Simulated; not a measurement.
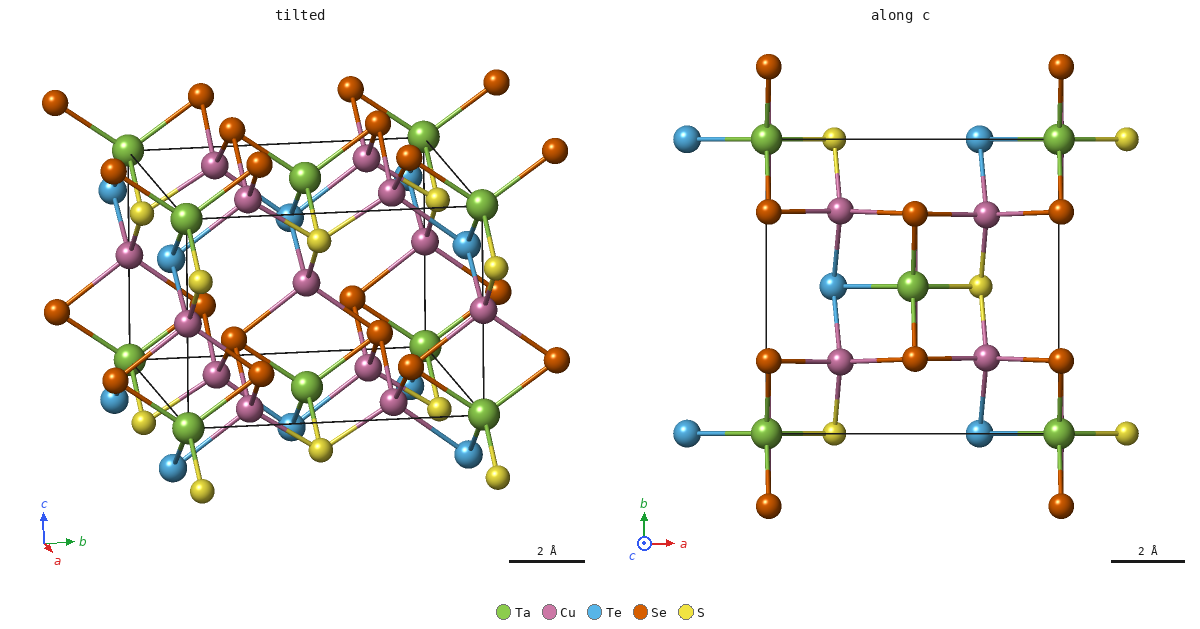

Ball-and-stick drawing of the structure, looking slightly off an axis and along the c axis. Atoms at the boundary of the conventional unit cell (the box) are drawn once for each face, edge or corner they touch. Some neighbours outside the box are added.

TaCu3TeSe2S, space group Cm (No. 8), a = 8.033 Å, b = 8.074 Å, c = 5.713 Å, α = 90.00°, β = 92.47°, γ = 90.00°. The cell started as a structure listed in the Materials Project. Earlier steps of the study, as a rule a relaxation of our own, may have changed the cell and positions, so they can lie some per cent off the listed ones. The program was used for an electronic-structure calculation on it.

This one geometry was computed with an electronic-structure code (DFT, plane waves, PAW) at five levels of theory: PBE, PBE0, r2SCAN, HSE06 and PBE with spin-orbit coupling. It was relaxed beforehand with r2SCAN.

**Which level gives the highest pressure at this volume, and what does that say about its equilibrium volume?**

Highest: PBE (1.9 GPa) and PBE with spin-orbit coupling (1.9 GPa), which points to the largest equilibrium volume. Lowest, with the smallest volume: r2SCAN (0.0 GPa). Levels within 0.5 GPa of each other can't be told apart.

**How does the band gap change with the level of theory?**

PBE with spin-orbit coupling: a gap of 1.37 eV, indirect; PBE: a gap of 1.44 eV, indirect; r2SCAN: a gap of 1.60 eV, indirect; HSE06: a gap of 2.20 eV, indirect; PBE0: a gap of 2.89 eV, indirect.

**Collect the results in a table.**

| level | cutoff (eV) | k-mesh of the run's cell | gap (eV) | pressure (GPa) |
| --- | --- | --- | --- | --- |
| PBE | 420 | 4×4×4 | 1.44 | 1.9 |
| PBE0 | 420 | 4×4×4 | 2.89 | 0.8 |
| r2SCAN | 500 | 4×4×4 | 1.60 | 0.0 |
| HSE06 | 420 | 4×4×4 | 2.20 | 0.9 |
| PBE with spin-orbit coupling | 420 | 4×4×4 | 1.37 | 1.9 |

Gaps are taken on the k-mesh or band path of each run.

Timing: 5 timed runs behind this (inputs of 8 atoms) took 30 s to 8.8 min of wall time each (median 3 min), on 4 threads of Arm Neoverse V1. Among them: PBE band structure, 30 s; r2SCAN single point, 38 s; PBE0 single point, 8.6 min; HSE06 single point, 8.8 min. Launch command: `dft run input.yaml --threads 4 --pin off --max-ram 5529MiB --backend cpu --events-out ev --progress --plain --runs-dir out`. This isn't a like-for-like benchmark. The hosts were shared, so the times are rough. The program was a development build.
